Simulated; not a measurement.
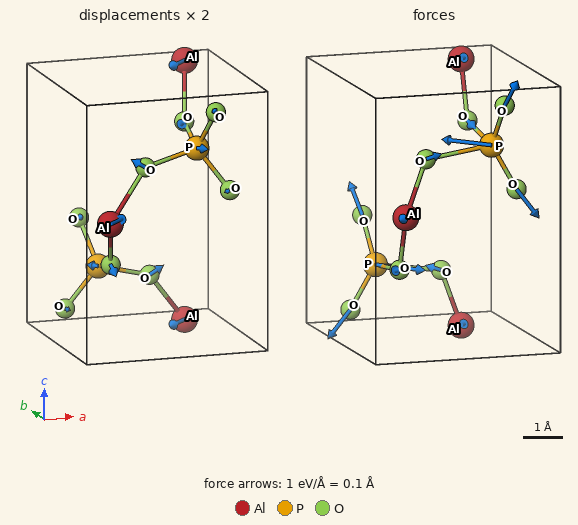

Left: crystalline AlPO₄ (set up in C222_1) in its unrelaxed database cell, with blue arrows for the displacements applied to it (without the part that the change of the cell carries along). Right: the displaced structure with the computed forces. Besides, the cell is strained by +5.4 % along [1 −1 0], +2.8 % along c, −4.9 % along [1 1 0] (volume +3.0 %). Style: ball-and-stick. Shown: the cell of the calculation, slightly off an axis.

All numbers below come from an electronic-structure code, DFT r2SCAN, scalar-relativistic, plane waves, PAW. Set-up: plane-wave cutoff 500 eV; k-point mesh 6 × 6 × 4; occupations gaussian; smearing width 0.02 eV; no spin polarisation.

How do the forces relate to the distortion?

Answer. Atoms are displaced by up to 0.45 Å (root mean square over those that move 0.24 Å) relative to the cell. No relaxation follows. Some distances before and after: Al–O 1.747 → 2.116 Å, O–P 1.521 → 1.813 Å, Al–O 1.792 → 1.632 Å, O–P 1.434 → 1.373 Å. The space group stays C222_1 (No. 20). The energy rises by 658 meV per atom. The pressure goes from 9.2 to 7.6 GPa. The principal stresses (compression positive) are 40.6 GPa along c, −7.5 GPa along [1 1 0], −10.1 GPa along [1 −1 0]. The largest forces, 15 eV/Å, act on 2 P atoms of the calculation's cell. The forces point partly back along the displacements (cosine −0.48).

Of two timed runs behind this (r2SCAN single point; inputs of 12 atoms), the shorter needed 33 s of wall time and the longer 36 s, on 2 threads of Intel Xeon Platinum 8259CL (Skylake/Cascade Lake). Launch command: `dft run input.yaml --threads 2 --pin off --max-ram 3584MiB --backend cpu --events-out ev --progress --plain --runs-dir out`. The hosts were shared, and the program was a development build.
